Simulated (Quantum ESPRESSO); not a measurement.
Band-structure run, with input and output: Ru (part 3 of 3)

The same run, continued: Ru (P6₃/mmc, 2 atoms in the cell); Kohn-Sham DFT of a periodic cell, PBE, spin-orbit coupling, PseudoDojo 0.4 FR PBE standard, no spin polarisation (Quantum ESPRESSO 7.5); cutoff 1142.88 eV, 11×11×6 k-mesh, fermi-dirac of 0.05 eV. The structure derives from an entry of the Crystallography Open Database.

Geometry of the input (Å; fractional positions):
```
2.7058  0.0000  0.0000
-1.3529  2.3433  0.0000
0.0000  0.0000  4.2819
Ru 0.6667  0.3333  0.7500
Ru 0.3333  0.6667  0.2500
```

Output, continued:
```
   -49.2258 -49.2258 -49.1437 -49.1437 -21.6893 -21.6893 -21.5419 -21.5419
   -18.4472 -18.4472 -18.3092 -18.3092 -18.2193 -18.2193 -17.8933 -17.8933
    17.9216  17.9216  18.4255  18.4255  18.5373  18.5373  20.7020  20.7020
    21.1387  21.1387  21.6897  21.6897  22.0326  22.0326  24.6282  24.6282
    24.9598  24.9598  25.5216  25.5216  26.6012  26.6012  32.0764  32.0764
    34.5704  34.5704  35.1122  35.1122  36.6302  36.6302  38.7629  38.7629

          k = 0.1422 0.7391 0.1648 (  2372 PWs)   bands (ev):

   -49.2203 -49.2203 -49.1492 -49.1492 -21.6827 -21.6827 -21.5547 -21.5547
   -18.4590 -18.4590 -18.3374 -18.3374 -18.1682 -18.1682 -17.8953 -17.8953
    17.8361  17.8361  18.1140  18.1140  19.3200  19.3200  20.0512  20.0512
    20.8948  20.8948  22.0319  22.0319  22.6836  22.6836  24.4651  24.4651
    25.0207  25.0207  25.1568  25.1568  26.5661  26.5661  30.9818  30.9818
    34.2260  34.2260  36.2302  36.2302  37.2451  37.2451  38.7819  38.7819

          k = 0.1422 0.7391 0.3296 (  2377 PWs)   bands (ev):

   -49.2053 -49.2053 -49.1642 -49.1642 -21.6624 -21.6624 -21.5878 -21.5878
   -18.4742 -18.4742 -18.3782 -18.3782 -18.0765 -18.0765 -17.9130 -17.9130
    17.6806  17.6806  18.3373  18.3373  19.1494  19.1494  19.8635  19.8635
    21.1845  21.1845  22.4502  22.4502  23.3578  23.3578  23.6862  23.6862
    24.7394  24.7394  25.5065  25.5065  26.4603  26.4603  28.9843  28.9843
    34.6847  34.6847  36.3620  36.3620  38.7412  38.7412  39.4341  39.4342

          k = 0.1422 0.7391-0.4943 (  2384 PWs)   bands (ev):

   -49.1848 -49.1848 -49.1848 -49.1848 -21.6323 -21.6323 -21.6242 -21.6242
   -18.4779 -18.4779 -18.3977 -18.3977 -18.0149 -18.0149 -17.9423 -17.9423
    17.9481  17.9481  17.9586  17.9586  19.4217  19.4217  19.4314  19.4314
    22.1972  22.1972  22.2126  22.2126  23.2175  23.2175  23.2545  23.2545
    25.2342  25.2342  25.2768  25.2768  27.2506  27.2506  27.2801  27.2801
    35.5240  35.5240  35.5456  35.5456  40.1693  40.1693  40.2967  40.2967

          k = 0.1422 0.9033 0.0000 (  2380 PWs)   bands (ev):

   -49.2076 -49.2076 -49.1457 -49.1457 -21.6827 -21.6827 -21.5862 -21.5862
   -18.4108 -18.4108 -18.3900 -18.3900 -18.2327 -18.2327 -17.9192 -17.9192
    17.7839  17.7839  18.2021  18.2021  18.5250  18.5250  20.6479  20.6479
    21.5671  21.5671  21.5903  21.5903  22.2305  22.2305  25.2018  25.2018
    25.2857  25.2857  25.5618  25.5618  28.0801  28.0801  30.0938  30.0938
    34.9903  34.9903  35.8300  35.8300  36.1957  36.1957  38.3382  38.3382

          k = 0.1422 0.9033 0.1648 (  2368 PWs)   bands (ev):

   -49.2034 -49.2034 -49.1498 -49.1498 -21.6802 -21.6802 -21.5960 -21.5960
   -18.4444 -18.4444 -18.4041 -18.4041 -18.1750 -18.1750 -17.9184 -17.9184
    17.7262  17.7262  17.9250  17.9250  19.2618  19.2618  20.1469  20.1469
    20.7376  20.7376  22.2964  22.2964  22.9929  22.9929  24.8921  24.8921
    25.2608  25.2608  25.4377  25.4377  27.7831  27.7831  29.8372  29.8372
    34.7661  34.7661  35.4117  35.4117  36.6310  36.6310  38.7104  38.7104

          k = 0.1422 0.9033 0.3296 (  2367 PWs)   bands (ev):

   -49.1921 -49.1921 -49.1611 -49.1611 -21.6701 -21.6701 -21.6205 -21.6205
   -18.4929 -18.4929 -18.4206 -18.4206 -18.0793 -18.0793 -17.9277 -17.9277
    17.5525  17.5525  18.1806  18.1806  19.1378  19.1378  19.7383  19.7383
    21.1087  21.1087  22.8892  22.8892  23.5125  23.5125  24.0692  24.0692
    25.1879  25.1879  25.5899  25.5899  27.3311  27.3311  29.0809  29.0809
    34.4245  34.4245  34.6760  34.6760  38.2744  38.2744  39.5961  39.5961

          k = 0.1422 0.9033-0.4943 (  2360 PWs)   bands (ev):

   -49.1766 -49.1766 -49.1766 -49.1766 -21.6533 -21.6533 -21.6445 -21.6445
   -18.5112 -18.5112 -18.4284 -18.4284 -18.0223 -18.0223 -17.9480 -17.9480
    17.8289  17.8289  17.8404  17.8404  19.3039  19.3039  19.3120  19.3120
    22.2225  22.2225  22.2257  22.2257  23.8589  23.8589  23.8742  23.8742
    25.1781  25.1781  25.2600  25.2600  27.9954  27.9954  28.0288  28.0288
    34.3528  34.3528  34.3693  34.3693  39.9068  39.9068  40.0045  40.0045

          k = 0.2845 0.4927 0.0000 (  2389 PWs)   bands (ev):

   -49.2727 -49.2727 -49.1472 -49.1472 -21.6854 -21.6854 -21.4292 -21.4292
   -18.4651 -18.4651 -18.1902 -18.1902 -18.1094 -18.1094 -17.8408 -17.8408
    18.4508  18.4508  18.9511  18.9511  19.2707  19.2707  19.3464  19.3464
    20.7693  20.7693  21.4682  21.4682  22.1408  22.1408  22.9836  22.9836
    24.0297  24.0297  24.9603  24.9603  25.3392  25.3392  32.9265  32.9265
    33.8186  33.8186  36.9094  36.9094  37.2425  37.2425  40.3007  40.3007

          k = 0.2845 0.4927 0.1648 (  2384 PWs)   bands (ev):

   -49.2644 -49.2644 -49.1557 -49.1557 -21.6700 -21.6700 -21.4480 -21.4480
   -18.4518 -18.4518 -18.1862 -18.1862 -18.1155 -18.1155 -17.8483 -17.8483
    18.4408  18.4408  18.8695  18.8695  19.3870  19.3870  19.5020  19.5020
    20.9585  20.9585  21.4384  21.4384  21.8409  21.8409  23.0622  23.0622
    24.2992  24.2992  24.4779  24.4779  25.5338  25.5338  30.6896  30.6896
    35.8642  35.8642  37.4183  37.4183  37.6503  37.6503  40.2426  40.2426

          k = 0.2845 0.4927 0.3296 (  2388 PWs)   bands (ev):

   -49.2415 -49.2415 -49.1788 -49.1788 -21.6266 -21.6266 -21.4981 -21.4981
   -18.4152 -18.4152 -18.2338 -18.2338 -18.0656 -18.0656 -17.8799 -17.8799
    18.4433  18.4433  18.7478  18.7478  19.7235  19.7235  19.9098  19.9098
    20.9037  20.9037  21.1365  21.1365  21.6916  21.6916  23.1109  23.1109
    24.3373  24.3373  24.7611  24.7611  25.5758  25.5758  28.2272  28.2272
    37.6586  37.6586  38.3305  38.3305  39.2880  39.2880  40.0236  40.0236

          k = 0.2845 0.4927-0.4943 (  2386 PWs)   bands (ev):

   -49.2102 -49.2102 -49.2102 -49.2102 -21.5683 -21.5683 -21.5597 -21.5597
   -18.3831 -18.3831 -18.2777 -18.2777 -18.0136 -18.0136 -17.9164 -17.9164
    18.5612  18.5612  18.5715  18.5715  20.1866  20.1866  20.2519  20.2519
    20.5801  20.5801  20.5965  20.5965  22.2757  22.2757  22.3705  22.3705
    25.0479  25.0479  25.0589  25.0589  26.1580  26.1580  26.1709  26.1709
    38.8474  38.8474  38.9859  38.9859  39.9349  39.9349  40.1561  40.1562

          k = 0.2845 0.6569 0.0000 (  2375 PWs)   bands (ev):

   -49.2307 -49.2307 -49.1434 -49.1434 -21.6896 -21.6896 -21.5233 -21.5233
   -18.4312 -18.4312 -18.2901 -18.2901 -18.2107 -18.2107 -17.9266 -17.9266
    18.5983  18.5983  18.6814  18.6814  18.9187  18.9187  20.0015  20.0015
    20.5936  20.5936  21.7373  21.7373  21.9143  21.9143  23.6777  23.6777
    24.9847  24.9847  25.3346  25.3346  26.6250  26.6250  33.5761  33.5761
    34.6522  34.6522  35.0309  35.0309  35.4821  35.4821  39.5484  39.5485

          k = 0.2845 0.6569 0.1648 (  2377 PWs)   bands (ev):

   -49.2249 -49.2249 -49.1493 -49.1493 -21.6815 -21.6815 -21.5372 -21.5372
   -18.4499 -18.4499 -18.2948 -18.2948 -18.1827 -18.1827 -17.9229 -17.9229
    18.3502  18.3502  18.8464  18.8464  19.1639  19.1639  19.7508  19.7508
    20.9533  20.9533  21.6027  21.6027  21.9431  21.9431  23.6789  23.6789
    24.7599  24.7599  25.2119  25.2119  26.8200  26.8200  31.7655  31.7655
    34.7275  34.7275  35.8998  35.8998  37.0408  37.0408  39.3857  39.3857

          k = 0.2845 0.6569 0.3296 (  2378 PWs)   bands (ev):

   -49.2089 -49.2089 -49.1653 -49.1653 -21.6572 -21.6572 -21.5731 -21.5731
   -18.4738 -18.4738 -18.3225 -18.3225 -18.1113 -18.1113 -17.9262 -17.9262
    18.2328  18.2328  18.7900  18.7900  19.2883  19.2883  20.3447  20.3447
    20.6776  20.6776  21.5236  21.5236  22.1040  22.1040  23.3048  23.3048
    24.5395  24.5395  25.5566  25.5566  27.0563  27.0563  29.4347  29.4347
    35.6575  35.6575  37.0851  37.0851  38.1038  38.1038  39.5939  39.5940

          k = 0.2845 0.6569-0.4943 (  2384 PWs)   bands (ev):

   -49.1871 -49.1871 -49.1871 -49.1871 -21.6246 -21.6246 -21.6116 -21.6116
   -18.4819 -18.4819 -18.3381 -18.3381 -18.0684 -18.0684 -17.9370 -17.9370
    18.3853  18.3853  18.4039  18.4039  19.9143  19.9143  19.9449  19.9449
    21.2011  21.2011  21.2414  21.2414  22.3303  22.3303  22.4535  22.4535
    25.3964  25.3964  25.4022  25.4022  27.7000  27.7000  27.7026  27.7026
    36.8422  36.8422  36.9096  36.9096  38.7479  38.7479  38.8137  38.8137

          k = 0.2845 0.8212 0.0000 (  2380 PWs)   bands (ev):

   -49.1997 -49.1997 -49.1471 -49.1471 -21.6806 -21.6806 -21.5919 -21.5919
   -18.4017 -18.4017 -18.3530 -18.3530 -18.2613 -18.2613 -17.9903 -17.9903
    18.2317  18.2317  18.4236  18.4236  18.9662  18.9662  20.5970  20.5970
    20.7617  20.7617  21.4285  21.4285  22.2840  22.2840  24.5652  24.5652
    25.2557  25.2557  25.3470  25.3470  28.3542  28.3542  31.1204  31.1204
    34.2569  34.2569  35.5488  35.5488  36.7774  36.7774  39.0296  39.0296

          k = 0.2845 0.8212 0.1648 (  2376 PWs)   bands (ev):

   -49.1962 -49.1962 -49.1506 -49.1506 -21.6784 -21.6784 -21.6012 -21.6012
   -18.4539 -18.4539 -18.3604 -18.3604 -18.2028 -18.2028 -17.9784 -17.9784
    18.0627  18.0627  18.5747  18.5747  19.3616  19.3616  19.9676  19.9676
    20.6669  20.6669  21.9193  21.9193  22.3781  22.3781  24.4879  24.4879
    24.7779  24.7779  25.4295  25.4295  28.4753  28.4753  30.9386  30.9386
    34.6964  34.6964  34.9772  34.9772  36.6549  36.6549  39.1709  39.1709

          k = 0.2845 0.8212 0.3296 (  2370 PWs)   bands (ev):

   -49.1865 -49.1865 -49.1602 -49.1602 -21.6701 -21.6701 -21.6238 -21.6238
   -18.5167 -18.5167 -18.3732 -18.3732 -18.1264 -18.1264 -17.9573 -17.9573
    18.0090  18.0090  18.8537  18.8537  19.1533  19.1533  20.2550  20.2550
    20.3467  20.3467  22.1512  22.1512  22.7267  22.7267  23.5315  23.5315
    24.7439  24.7439  25.5473  25.5473  28.7590  28.7590  30.2531  30.2531
    34.3992  34.3992  35.7294  35.7294  36.3888  36.3888  39.1938  39.1938

          k = 0.2845 0.8212-0.4943 (  2362 PWs)   bands (ev):

   -49.1733 -49.1733 -49.1733 -49.1733 -21.6584 -21.6584 -21.6427 -21.6427
   -18.5403 -18.5403 -18.3795 -18.3795 -18.0945 -18.0945 -17.9486 -17.9486
    18.2921  18.2921  18.3161  18.3161  19.6589  19.6589  19.6806  19.6806
    21.3987  21.3987  21.4197  21.4197  22.9573  22.9573  23.0583  23.0583
    25.2070  25.2070  25.2082  25.2082  29.3642  29.3642  29.3713  29.3713
    34.8450  34.8450  34.8826  34.8826  38.0195  38.0195  38.0218  38.0218

          k = 0.4267 0.7391 0.0000 (  2380 PWs)   bands (ev):

   -49.1966 -49.1966 -49.1478 -49.1478 -21.6802 -21.6802 -21.5918 -21.5918
   -18.3849 -18.3849 -18.3553 -18.3553 -18.2525 -18.2525 -18.0367 -18.0367
    18.2610  18.2610  19.0399  19.0399  19.2631  19.2631  20.0199  20.0199
    20.5769  20.5769  21.3575  21.3575  22.3318  22.3318  24.0823  24.0823
    25.2289  25.2289  25.2846  25.2846  28.4323  28.4323  32.2727  32.2727
    32.9812  32.9812  35.8028  35.8028  37.0783  37.0783  39.4905  39.4906

          k = 0.4267 0.7391 0.1648 (  2382 PWs)   bands (ev):

   -49.1934 -49.1934 -49.1510 -49.1510 -21.6780 -21.6780 -21.6011 -21.6011
   -18.4556 -18.4556 -18.3343 -18.3343 -18.2145 -18.2145 -18.0140 -18.0140
    18.3421  18.3421  19.0659  19.0659  19.4351  19.4351  19.5923  19.5923
    21.0837  21.0837  21.1338  21.1338  22.2704  22.2704  24.1039  24.1039
    24.6435  24.6435  25.4283  25.4283  28.6852  28.6852  32.1083  32.1083
    33.5050  33.5050  34.8238  34.8238  37.9901  37.9902  39.2109  39.2122

          k = 0.4267 0.7391 0.3296 (  2373 PWs)   bands (ev):

   -49.1844 -49.1844 -49.1599 -49.1599 -21.6699 -21.6699 -21.6234 -21.6234
   -18.5244 -18.5244 -18.3424 -18.3424 -18.1583 -18.1583 -17.9716 -17.9716
    18.4929  18.4929  18.8604  18.8604  19.5945  19.5945  19.9063  19.9063
    20.7078  20.7078  21.3852  21.3852  22.2050  22.2050  23.3051  23.3051
    24.6323  24.6323  25.5455  25.5455  29.1744  29.1744  31.1108  31.1108
    34.7359  34.7359  34.9502  34.9502  37.3458  37.3458  37.6855  37.6855

          k = 0.4267 0.7391-0.4943 (  2360 PWs)   bands (ev):

   -49.1721 -49.1721 -49.1721 -49.1721 -21.6593 -21.6593 -21.6411 -21.6411
   -18.5499 -18.5499 -18.3484 -18.3484 -18.1358 -18.1358 -17.9517 -17.9517
    18.6198  18.6198  18.6523  18.6523  19.9204  19.9204  19.9487  19.9487
    20.9555  20.9555  21.0085  21.0085  22.3665  22.3665  22.5304  22.5304
    25.2261  25.2261  25.2501  25.2501  29.9238  29.9238  29.9519  29.9519
    35.9361  35.9361  36.0553  36.0553  36.2818  36.2818  36.3303  36.3303

          k = 0.4267 0.9033 0.0000 (  2388 PWs)   bands (ev):

   -49.1772 -49.1772 -49.1562 -49.1562 -21.6641 -21.6641 -21.6295 -21.6295
   -18.3971 -18.3971 -18.3471 -18.3471 -18.2466 -18.2466 -18.1027 -18.1027
    18.1388  18.1388  19.1319  19.1319  19.3259  19.3259  20.1652  20.1652
    20.6987  20.6987  21.0822  21.0822  22.5675  22.5675  24.5686  24.5686
    24.9868  24.9868  25.1965  25.1965  29.9786  29.9786  30.7397  30.7397
    32.1550  32.1550  37.0927  37.0927  38.4505  38.4505  39.3760  39.3761

          k = 0.4267 0.9033 0.1648 (  2375 PWs)   bands (ev):

   -49.1757 -49.1757 -49.1575 -49.1575 -21.6657 -21.6657 -21.6354 -21.6354
   -18.4669 -18.4669 -18.3402 -18.3402 -18.2114 -18.2114 -18.0632 -18.0632
    18.2889  18.2889  19.1959  19.1959  19.2895  19.2895  19.9098  19.9098
    20.7880  20.7880  21.1696  21.1696  22.5211  22.5211  24.5246  24.5246
    24.6327  24.6327  25.0859  25.0859  30.3742  30.3742  30.8721  30.8721
    32.6711  32.6711  36.3544  36.3544  36.9089  36.9089  38.6869  38.6870

          k = 0.4267 0.9033 0.3296 (  2358 PWs)   bands (ev):

   -49.1718 -49.1718 -49.1613 -49.1613 -21.6695 -21.6695 -21.6466 -21.6466
   -18.5455 -18.5455 -18.3465 -18.3465 -18.1758 -18.1758 -17.9904 -17.9904
    18.5677  18.5677  19.1552  19.1552  19.4470  19.4470  19.6667  19.6667
    20.8522  20.8522  21.2223  21.2223  22.4726  22.4726  23.3542  23.3542
    24.7908  24.7908  25.1454  25.1454  31.0628  31.0628  31.2317  31.2317
    33.9189  33.9189  35.2515  35.2515  35.4934  35.4934  37.2247  37.2247

          k = 0.4267 0.9033-0.4943 (  2358 PWs)   bands (ev):

   -49.1665 -49.1665 -49.1665 -49.1665 -21.6719 -21.6719 -21.6517 -21.6517
   -18.5750 -18.5750 -18.3508 -18.3508 -18.1628 -18.1628 -17.9579 -17.9579
    18.8012  18.8012  18.8467  18.8467  19.7191  19.7191  19.7315  19.7315
    20.9583  20.9583  21.0198  21.0198  22.5357  22.5357  22.7223  22.7223
    24.9893  24.9893  25.0296  25.0296  31.4360  31.4360  31.5074  31.5074
    34.5619  34.5619  34.6271  34.6271  35.7595  35.7595  35.8177  35.8177

     the Fermi energy is    23.6640 ev

!    total energy              =    -404.30603058 Ry
     estimated scf accuracy    <          2.6E-10 Ry
     smearing contrib. (-TS)   =      -0.00122090 Ry
     internal energy E=F+TS    =    -404.30480968 Ry

     The total energy is F=E-TS. E is the sum of the following terms:
     one-electron contribution =     -64.71729436 Ry
     hartree contribution      =      56.71628088 Ry
     xc contribution           =     -68.31938331 Ry
     ewald contribution        =    -327.98441288 Ry

     convergence has been achieved in   8 iterations

     Forces acting on atoms (cartesian axes, Ry/au):

     atom    1 type  1   force =     0.00000000   -0.00000000    0.00000000
     atom    2 type  1   force =     0.00000000    0.00000000    0.00000000

     Total force =     0.000000     Total SCF correction =     0.000000

     Computing stress (Cartesian axis) and pressure

          total   stress  (Ry/bohr**3)                   (kbar)     P=       57.25
   0.00038956  -0.00000000  -0.00000000           57.31       -0.00       -0.00
  -0.00000000   0.00038956  -0.00000000           -0.00       57.31       -0.00
   0.00000000   0.00000000   0.00038849            0.00        0.00       57.15

=------------------------------------------------------------------------------=
   JOB DONE.
=------------------------------------------------------------------------------=
```

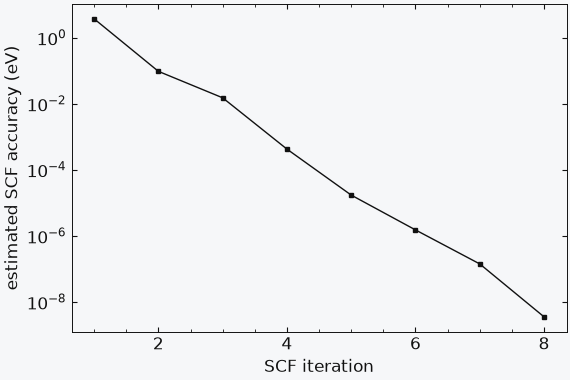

**Figure 1.** Convergence of the self-consistent field: estimated SCF accuracy against the iteration. The field takes 8 iterations in all.

Run time: a run of the PBE band structure with spin-orbit coupling behind this (2 atoms in its input) took 7.3 min (wall time) on one thread of Intel Xeon Platinum 8259CL (Skylake/Cascade Lake). The host was shared, so the time is rough.
